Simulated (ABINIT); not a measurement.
Geometry relaxation, with input and output: SnS (part 2 of 2)

Continued. System: SnS (Fm-3m, 2 atoms in the cell). Method: Kohn-Sham DFT of a periodic cell, PBEsol, PseudoDojo NC SR PBEsol v0.4.1 standard, no spin polarisation (ABINIT 10.8.3); cutoff 979.61 eV, 6×6×6 k-mesh, fermi-dirac of 0.05 eV. The structure derives from an entry of the Crystallography Open Database.

Geometry of the input (Å; fractional positions):
```
0.0000  2.9000  2.9000
2.9000  0.0000  2.9000
2.9000  2.9000  0.0000
Sn 0.5000  0.5000  0.5000
S  0.0000  0.0000  0.0000
```

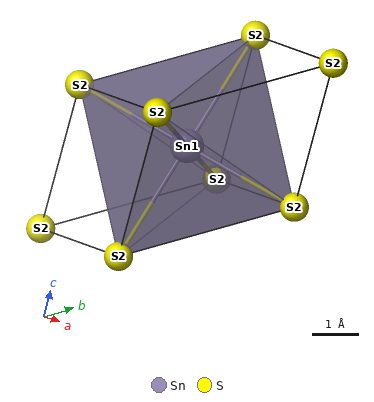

The geometry at step 2 of the log (polyhedral view of the cell of the calculation, seen slightly off an axis; polyhedra are completed across the faces of the cell; atoms are numbered from 1 in the order of the input).

## Log, continued
```
 ------------------------------------------------
 Atom  Sphere_radius  Integrated_density
    1        2.00000         10.53723687
    2        2.00000          3.83278911

---OUTPUT-----------------------------------------------------------------------

 Cartesian coordinates (xcart) [bohr]
  5.46842097133669E+00  5.46842097133669E+00  5.46842097133669E+00
  0.00000000000000E+00  0.00000000000000E+00  0.00000000000000E+00
 Reduced coordinates (xred)
  5.00000000000000E-01  5.00000000000000E-01  5.00000000000000E-01
  0.00000000000000E+00  0.00000000000000E+00  0.00000000000000E+00
 Cartesian forces (fcart) [Ha/bohr]; max,rms= 0.00000E+00 0.00000E+00 (free atoms)
 -0.00000000000000E+00 -0.00000000000000E+00 -0.00000000000000E+00
 -0.00000000000000E+00 -0.00000000000000E+00 -0.00000000000000E+00
 Gradient of E wrt nuclear positions in reduced coordinates (gred)
  0.00000000000000E+00  0.00000000000000E+00  0.00000000000000E+00
  0.00000000000000E+00  0.00000000000000E+00  0.00000000000000E+00
 Scale of Primitive Cell (acell) [bohr]
  7.73351510242980E+00  7.73351510242980E+00  7.73351510242980E+00
 Real space primitive translations (rprimd) [bohr]
  0.00000000000000E+00  5.46842097133669E+00  5.46842097133669E+00
  5.46842097133669E+00  0.00000000000000E+00  5.46842097133669E+00
  5.46842097133669E+00  5.46842097133669E+00  0.00000000000000E+00
 Unitary Cell Volume (ucvol) [Bohr^3]=  3.27051252070874E+02
 Angles (23,13,12)= [degrees]
  6.00000000000000E+01  6.00000000000000E+01  6.00000000000000E+01
 Lengths [Bohr]
  7.73351510242980E+00  7.73351510242980E+00  7.73351510242980E+00
 Stress tensor in cartesian coordinates (strten) [Ha/bohr^3]
  5.98497781561539E-05  0.00000000000000E+00  0.00000000000000E+00
  0.00000000000000E+00  5.98497781561574E-05  0.00000000000000E+00
  0.00000000000000E+00  0.00000000000000E+00  5.98497781561591E-05
 Total energy (etotal) [Ha]= -8.96804637245280E+01

 Difference of energy with previous step (new-old):
           Absolute (Ha)=-1.39409E-04
           Relative     =-1.55451E-06

--- Iteration: ( 3/50) Internal Cycle: (1/1)
--------------------------------------------------------------------------------

---SELF-CONSISTENT-FIELD CONVERGENCE--------------------------------------------

--- !BeginCycle
iteration_state: {dtset: 1, itime: 3, icycle: 1, }
solver: {iscf: 7, nstep: 80, nline: 4, wfoptalg: 0, }
tolerances: {tolvrs: 1.00E-12, }
...

     iter   Etot(hartree)      deltaE(h)  residm     vres2
 ETOT  1  -89.670244357302    -8.967E+01 4.881E-05 1.643E+02
 ETOT  2  -89.679590022701    -9.346E-03 1.789E-06 1.105E+01
 ETOT  3  -89.680639083121    -1.049E-03 2.812E-05 1.778E+00
 ETOT  4  -89.680759273627    -1.202E-04 4.272E-06 4.429E-02
 ETOT  5  -89.680762666599    -3.393E-06 2.121E-07 1.535E-03
 ETOT  6  -89.680762836653    -1.701E-07 2.078E-07 3.087E-05
 ETOT  7  -89.680762838740    -2.087E-09 1.349E-07 3.027E-07
 ETOT  8  -89.680762838765    -2.518E-11 1.154E-07 1.770E-09
 ETOT  9  -89.680762838768    -3.055E-12 1.046E-07 8.864E-12
 ETOT 10  -89.680762838765     2.629E-12 8.646E-08 4.236E-14

 At SCF step   10       vres2   =  4.24E-14 < tolvrs=  1.00E-12 =>converged.

 Cartesian components of stress tensor (hartree/bohr^3)
  sigma(1 1)= -2.83569777E-06  sigma(3 2)=  0.00000000E+00
  sigma(2 2)= -2.83569777E-06  sigma(3 1)=  0.00000000E+00
  sigma(3 3)= -2.83569777E-06  sigma(2 1)=  0.00000000E+00

--- !ResultsGS
iteration_state: {dtset: 1, itime: 3, icycle: 1, }
comment   : Summary of ground state results
lattice_vectors:
- [  0.0000000,   5.4110577,   5.4110577, ]
- [  5.4110577,   0.0000000,   5.4110577, ]
- [  5.4110577,   5.4110577,   0.0000000, ]
lattice_lengths: [   7.65239,    7.65239,    7.65239, ]
lattice_angles: [ 60.000,  60.000,  60.000, ] # degrees, (23, 13, 12)
lattice_volume:   3.1686662E+02
convergence: {deltae:  2.629E-12, res2:  4.236E-14, residm:  8.646E-08, diffor: null, }
etotal    :  -8.96807628E+01
entropy   :   0.00000000E+00
fermie    :   2.22233456E-01
cartesian_stress_tensor: # hartree/bohr^3
- [ -2.83569777E-06,   0.00000000E+00,   0.00000000E+00, ]
- [  0.00000000E+00,  -2.83569777E-06,   0.00000000E+00, ]
- [  0.00000000E+00,   0.00000000E+00,  -2.83569777E-06, ]
pressure_GPa:   8.3429E-02
xred      :
- [  5.0000E-01,   5.0000E-01,   5.0000E-01, Sn]
- [  0.0000E+00,   0.0000E+00,   0.0000E+00,  S]
cartesian_forces: # hartree/bohr
- [ -0.00000000E+00,  -0.00000000E+00,  -0.00000000E+00, ]
- [ -0.00000000E+00,  -0.00000000E+00,  -0.00000000E+00, ]
force_length_stats: {min:   0.00000000E+00, max:   0.00000000E+00, mean:   0.00000000E+00, }
...

 Integrated electronic density in atomic spheres:
 ------------------------------------------------
 Atom  Sphere_radius  Integrated_density
    1        2.00000         10.55847437
    2        2.00000          3.86101640

---OUTPUT-----------------------------------------------------------------------

 Cartesian coordinates (xcart) [bohr]
  5.41105768469867E+00  5.41105768469867E+00  5.41105768469867E+00
  0.00000000000000E+00  0.00000000000000E+00  0.00000000000000E+00
 Reduced coordinates (xred)
  5.00000000000000E-01  5.00000000000000E-01  5.00000000000000E-01
  0.00000000000000E+00  0.00000000000000E+00  0.00000000000000E+00
 Cartesian forces (fcart) [Ha/bohr]; max,rms= 0.00000E+00 0.00000E+00 (free atoms)
 -0.00000000000000E+00 -0.00000000000000E+00 -0.00000000000000E+00
 -0.00000000000000E+00 -0.00000000000000E+00 -0.00000000000000E+00
 Gradient of E wrt nuclear positions in reduced coordinates (gred)
  0.00000000000000E+00  0.00000000000000E+00  0.00000000000000E+00
  0.00000000000000E+00  0.00000000000000E+00  0.00000000000000E+00
 Scale of Primitive Cell (acell) [bohr]
  7.65239116448402E+00  7.65239116448402E+00  7.65239116448402E+00
 Real space primitive translations (rprimd) [bohr]
  0.00000000000000E+00  5.41105768469867E+00  5.41105768469867E+00
  5.41105768469867E+00  0.00000000000000E+00  5.41105768469867E+00
  5.41105768469867E+00  5.41105768469867E+00  0.00000000000000E+00
 Unitary Cell Volume (ucvol) [Bohr^3]=  3.16866616844443E+02
 Angles (23,13,12)= [degrees]
  6.00000000000000E+01  6.00000000000000E+01  6.00000000000000E+01
 Lengths [Bohr]
  7.65239116448402E+00  7.65239116448402E+00  7.65239116448402E+00
 Stress tensor in cartesian coordinates (strten) [Ha/bohr^3]
 -2.83569776653864E-06  0.00000000000000E+00  0.00000000000000E+00
  0.00000000000000E+00 -2.83569776653690E-06  0.00000000000000E+00
  0.00000000000000E+00  0.00000000000000E+00 -2.83569776653690E-06
 Total energy (etotal) [Ha]= -8.96807628387653E+01

 Difference of energy with previous step (new-old):
           Absolute (Ha)=-2.99114E-04
           Relative     =-3.33533E-06

--- Iteration: ( 4/50) Internal Cycle: (1/1)
--------------------------------------------------------------------------------

---SELF-CONSISTENT-FIELD CONVERGENCE--------------------------------------------

--- !BeginCycle
iteration_state: {dtset: 1, itime: 4, icycle: 1, }
solver: {iscf: 7, nstep: 80, nline: 4, wfoptalg: 0, }
tolerances: {tolvrs: 1.00E-12, }
...

     iter   Etot(hartree)      deltaE(h)  residm     vres2
 ETOT  1  -89.680743096277    -8.968E+01 9.604E-08 3.202E-01
 ETOT  2  -89.680761386221    -1.829E-05 3.214E-07 1.883E-02
 ETOT  3  -89.680763199682    -1.813E-06 5.073E-08 3.371E-03
 ETOT  4  -89.680763425501    -2.258E-07 9.713E-08 9.236E-05
 ETOT  5  -89.680763433055    -7.554E-09 2.706E-08 3.075E-06
 ETOT  6  -89.680763433377    -3.225E-10 7.814E-08 4.276E-08
 ETOT  7  -89.680763433386    -8.200E-12 1.435E-08 3.764E-10
 ETOT  8  -89.680763433380     5.443E-12 4.968E-08 2.332E-12
 ETOT  9  -89.680763433382    -1.847E-12 8.502E-09 2.406E-14

 At SCF step    9       vres2   =  2.41E-14 < tolvrs=  1.00E-12 =>converged.

 Cartesian components of stress tensor (hartree/bohr^3)
  sigma(1 1)=  1.12195244E-07  sigma(3 2)=  0.00000000E+00
  sigma(2 2)=  1.12195244E-07  sigma(3 1)=  0.00000000E+00
  sigma(3 3)=  1.12195244E-07  sigma(2 1)=  0.00000000E+00

--- !ResultsGS
iteration_state: {dtset: 1, itime: 4, icycle: 1, }
comment   : Summary of ground state results
lattice_vectors:
- [  0.0000000,   5.4135754,   5.4135754, ]
- [  5.4135754,   0.0000000,   5.4135754, ]
- [  5.4135754,   5.4135754,   0.0000000, ]
lattice_lengths: [   7.65595,    7.65595,    7.65595, ]
lattice_angles: [ 60.000,  60.000,  60.000, ] # degrees, (23, 13, 12)
lattice_volume:   3.1730912E+02
convergence: {deltae: -1.847E-12, res2:  2.406E-14, residm:  8.502E-09, diffor: null, }
etotal    :  -8.96807634E+01
entropy   :   0.00000000E+00
fermie    :   2.21604417E-01
cartesian_stress_tensor: # hartree/bohr^3
- [  1.12195244E-07,   0.00000000E+00,   0.00000000E+00, ]
- [  0.00000000E+00,   1.12195244E-07,   0.00000000E+00, ]
- [  0.00000000E+00,   0.00000000E+00,   1.12195244E-07, ]
pressure_GPa:  -3.3009E-03
xred      :
- [  5.0000E-01,   5.0000E-01,   5.0000E-01, Sn]
- [  0.0000E+00,   0.0000E+00,   0.0000E+00,  S]
cartesian_forces: # hartree/bohr
- [ -0.00000000E+00,  -0.00000000E+00,  -0.00000000E+00, ]
- [ -0.00000000E+00,  -0.00000000E+00,  -0.00000000E+00, ]
force_length_stats: {min:   0.00000000E+00, max:   0.00000000E+00, mean:   0.00000000E+00, }
...

 Integrated electronic density in atomic spheres:
 ------------------------------------------------
 Atom  Sphere_radius  Integrated_density
    1        2.00000         10.56086876
    2        2.00000          3.86349798

---OUTPUT-----------------------------------------------------------------------

 Cartesian coordinates (xcart) [bohr]
  5.41357536127090E+00  5.41357536127090E+00  5.41357536127090E+00
  0.00000000000000E+00  0.00000000000000E+00  0.00000000000000E+00
 Reduced coordinates (xred)
  5.00000000000000E-01  5.00000000000000E-01  5.00000000000000E-01
  0.00000000000000E+00  0.00000000000000E+00  0.00000000000000E+00
 Cartesian forces (fcart) [Ha/bohr]; max,rms= 0.00000E+00 0.00000E+00 (free atoms)
 -0.00000000000000E+00 -0.00000000000000E+00 -0.00000000000000E+00
 -0.00000000000000E+00 -0.00000000000000E+00 -0.00000000000000E+00
 Gradient of E wrt nuclear positions in reduced coordinates (gred)
  0.00000000000000E+00  0.00000000000000E+00  0.00000000000000E+00
  0.00000000000000E+00  0.00000000000000E+00  0.00000000000000E+00
 Scale of Primitive Cell (acell) [bohr]
  7.65595169683813E+00  7.65595169683813E+00  7.65595169683813E+00
 Real space primitive translations (rprimd) [bohr]
  0.00000000000000E+00  5.41357536127090E+00  5.41357536127090E+00
  5.41357536127090E+00  0.00000000000000E+00  5.41357536127090E+00
  5.41357536127090E+00  5.41357536127090E+00  0.00000000000000E+00
 Unitary Cell Volume (ucvol) [Bohr^3]=  3.17309121221625E+02
 Angles (23,13,12)= [degrees]
  6.00000000000000E+01  6.00000000000000E+01  6.00000000000000E+01
 Lengths [Bohr]
  7.65595169683813E+00  7.65595169683813E+00  7.65595169683813E+00
 Stress tensor in cartesian coordinates (strten) [Ha/bohr^3]
  1.12195244095226E-07  0.00000000000000E+00  0.00000000000000E+00
  0.00000000000000E+00  1.12195244093491E-07  0.00000000000000E+00
  0.00000000000000E+00  0.00000000000000E+00  1.12195244098695E-07
 Total energy (etotal) [Ha]= -8.96807634333821E+01

 Difference of energy with previous step (new-old):
           Absolute (Ha)=-5.94617E-07
           Relative     =-6.63037E-09

 At Broyd/MD step   4, gradients are converged :
  max grad (force/stress) = 1.1220E-05 < tolmxf= 2.0000E-05 ha/bohr (free atoms)

================================================================================

 ----iterations are completed or convergence reached----

 Mean square residual over all n,k,spin=   37.957E-12; max=  85.016E-10
 reduced coordinates (array xred) for    2 atoms
       0.500000000000      0.500000000000      0.500000000000
       0.000000000000      0.000000000000      0.000000000000
 rms dE/dt=  0.0000E+00; max dE/dt=  0.0000E+00; dE/dt below (all hartree)
    1       0.000000000000      0.000000000000      0.000000000000
    2       0.000000000000      0.000000000000      0.000000000000

 cartesian coordinates (angstrom) at end:
    1      2.86474070874706     2.86474070874706     2.86474070874706
    2      0.00000000000000     0.00000000000000     0.00000000000000

 cartesian forces (hartree/bohr) at end:
    1     -0.00000000000000    -0.00000000000000    -0.00000000000000
    2     -0.00000000000000    -0.00000000000000    -0.00000000000000
 frms,max,avg= 0.0000000E+00 0.0000000E+00   0.000E+00  0.000E+00  0.000E+00 h/b

 cartesian forces (eV/Angstrom) at end:
    1     -0.00000000000000    -0.00000000000000    -0.00000000000000
    2     -0.00000000000000    -0.00000000000000    -0.00000000000000
 frms,max,avg= 0.0000000E+00 0.0000000E+00   0.000E+00  0.000E+00  0.000E+00 e/A
 length scales=  7.655951696838  7.655951696838  7.655951696838 bohr
              =  4.051355162992  4.051355162992  4.051355162992 angstroms
 Fermi (or HOMO) energy (hartree) =   0.22160   Average Vxc (hartree)=  -0.38154
 Eigenvalues (hartree) for nkpt=  16  k points:
 kpt#   1, nband= 14, wtk=  0.00463, kpt=  0.0000  0.0000  0.0000 (reduced coord)
  -0.58228   -0.58228   -0.58228   -0.58205   -0.58205   -0.31588    0.03587    0.11001
   0.11001    0.11001    0.39161    0.39161    0.39161    0.42269
      occupation numbers for kpt#   1
   2.00000    2.00000    2.00000    2.00000    2.00000    2.00000    2.00000    2.00000
   2.00000    2.00000    0.00000    0.00000    0.00000    0.00000
 prteigrs : prtvol=0 or 1, do not print more k-points.

--- !EnergyTerms
iteration_state     : {dtset: 1, itime: 4, icycle: 1, }
comment             : Components of total free energy in Hartree
kinetic             :  5.07733382964921E+01
hartree             :  1.93974068464839E+01
xc                  : -2.49520727678015E+01
Ewald energy        : -5.75757721398045E+01
psp_core            :  2.59458441030088E+00
local_psp           : -5.92344441685056E+01
non_local_psp       : -2.06838036608167E+01
internal            : -8.96807631836514E+01
'-kT*entropy'       : -2.49730662801527E-07
total_energy        : -8.96807634333821E+01
total_energy_eV     : -2.44033789262021E+03
band_energy         : -5.90288452538126E+00
...

 Cartesian components of stress tensor (hartree/bohr^3)
  sigma(1 1)=  1.12195244E-07  sigma(3 2)=  0.00000000E+00
  sigma(2 2)=  1.12195244E-07  sigma(3 1)=  0.00000000E+00
  sigma(3 3)=  1.12195244E-07  sigma(2 1)=  0.00000000E+00

-Cartesian components of stress tensor (GPa)         [Pressure= -3.3009E-03 GPa]
- sigma(1 1)=  3.30089804E-03  sigma(3 2)=  0.00000000E+00
- sigma(2 2)=  3.30089804E-03  sigma(3 1)=  0.00000000E+00
- sigma(3 3)=  3.30089804E-03  sigma(2 1)=  0.00000000E+00

== END DATASET(S) ==============================================================
================================================================================

 -outvars: echo values of variables after computation  --------
            acell      7.6559516968E+00  7.6559516968E+00  7.6559516968E+00 Bohr
           etotal     -8.9680763433E+01
            fcart     -0.0000000000E+00 -0.0000000000E+00 -0.0000000000E+00
                      -0.0000000000E+00 -0.0000000000E+00 -0.0000000000E+00
            rprim      0.0000000000E+00  7.0710678119E-01  7.0710678119E-01
                       7.0710678119E-01  0.0000000000E+00  7.0710678119E-01
                       7.0710678119E-01  7.0710678119E-01  0.0000000000E+00
           strten      1.1219524410E-07  1.1219524409E-07  1.1219524410E-07
                       0.0000000000E+00  0.0000000000E+00  0.0000000000E+00
           xangst      2.8647407087E+00  2.8647407087E+00  2.8647407087E+00
                       0.0000000000E+00  0.0000000000E+00  0.0000000000E+00
             xred      5.0000000000E-01  5.0000000000E-01  5.0000000000E-01
                       0.0000000000E+00  0.0000000000E+00  0.0000000000E+00
 Calculation completed.
```

## Trajectory as extended XYZ (Å, eV, eV/Å), 4 frames, from step=0 to step=3
```
2
Lattice="0.0000 2.9000 2.9000 2.9000 0.0000 2.9000 2.9000 2.9000 0.0000" Properties=species:S:1:pos:R:3:forces:R:3 step=0 energy=-2440.32594
Sn    2.9000    2.9000    2.9000    0.0000   0.0000   0.0000
S     0.0000    0.0000    0.0000    0.0000   0.0000   0.0000
2
Lattice="0.0000 2.8938 2.8938 2.8938 0.0000 2.8938 2.8938 2.8938 0.0000" Properties=species:S:1:pos:R:3:forces:R:3 step=1 energy=-2440.32974
Sn    2.8938    2.8938    2.8938    0.0000   0.0000   0.0000
S     0.0000    0.0000    0.0000    0.0000   0.0000   0.0000
2
Lattice="0.0000 2.8634 2.8634 2.8634 0.0000 2.8634 2.8634 2.8634 0.0000" Properties=species:S:1:pos:R:3:forces:R:3 step=2 energy=-2440.33788
Sn    2.8634    2.8634    2.8634    0.0000   0.0000   0.0000
S     0.0000    0.0000    0.0000    0.0000   0.0000   0.0000
2
Lattice="0.0000 2.8647 2.8647 2.8647 0.0000 2.8647 2.8647 2.8647 0.0000" Properties=species:S:1:pos:R:3:forces:R:3 step=3 energy=-2440.33789
Sn    2.8647    2.8647    2.8647    0.0000   0.0000   0.0000
S     0.0000    0.0000    0.0000    0.0000   0.0000   0.0000
```

## Key numbers

| quantity | value |
| --- | --- |
| outcome | converged |
| space group (tolerance 0.01 Å) | Fm-3m (225) |
| electrons treated | 20 |
| free energy | −2440.3379 eV |
| Fermi energy | 6.030 eV |
| gap on the k-point mesh | 0.89 eV |
| pressure | 0.00 GPa |
| final volume | 47.02 Å³ |
| largest force (length of the vector) at the end | under 0.001 eV/Å |
| final cell | a = 4.051 Å, b = 4.051 Å, c = 4.051 Å, α = 60.00°, β = 60.00°, γ = 60.00° |
| hardware | 1 thread of Arm Neoverse V2, 24 GiB of memory available, shared host |
